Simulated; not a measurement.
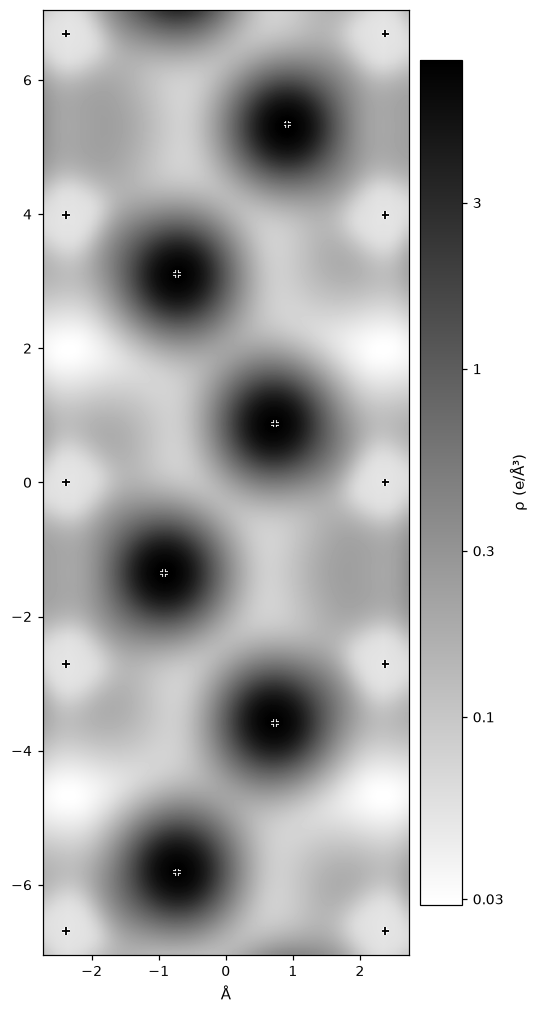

The valence electron density on a plane through atoms (crosses mark nuclei in the plane).

The calculation used DFT, PBE, plane waves, PAW.

Candidates:
A. ZrO₂, a = 5.00 Å, b = 5.07 Å, c = 5.48 Å, α = 90.00°, β = 98.86°, γ = 90.00°. Space group P2₁/c; a structure from a database of computed crystals, not necessarily the ambient phase; started from the database structure prototype, which need not be the ambient phase; changed on purpose from its base cell (epitaxial xy strain -3.0%); computed pressure about 12 GPa in this cell.
B. Al₂O₃, a = 4.76 Å, b = 4.76 Å, c = 13.38 Å, α = 90.00°, β = 90.00°, γ = 120.00°. Space group R-3c; started from the corundum prototype, which need not be the ambient phase; changed on purpose from its base cell (uniaxial z strain +3.0%).

> Which candidate gave the map?

Candidate B: Al₂O₃ on the (100) plane of the conventional cell, which holds Al and O. Al–O (1.87 Å): ρ at the midpoint is about 0.63 e/Å³. Al–O (1.99 Å): ρ at the midpoint is about 0.5 e/Å³.

Time and hardware: of two timed runs behind this (PBE single point; inputs of 10 to 12 atoms), the shorter took 2.8 s of wall time and the longer 27 s, on 2 threads of AMD EPYC 7R13 (Zen 3), plus one NVIDIA H100 GPU for one of the runs. The hosts were shared, and the program was a development build.
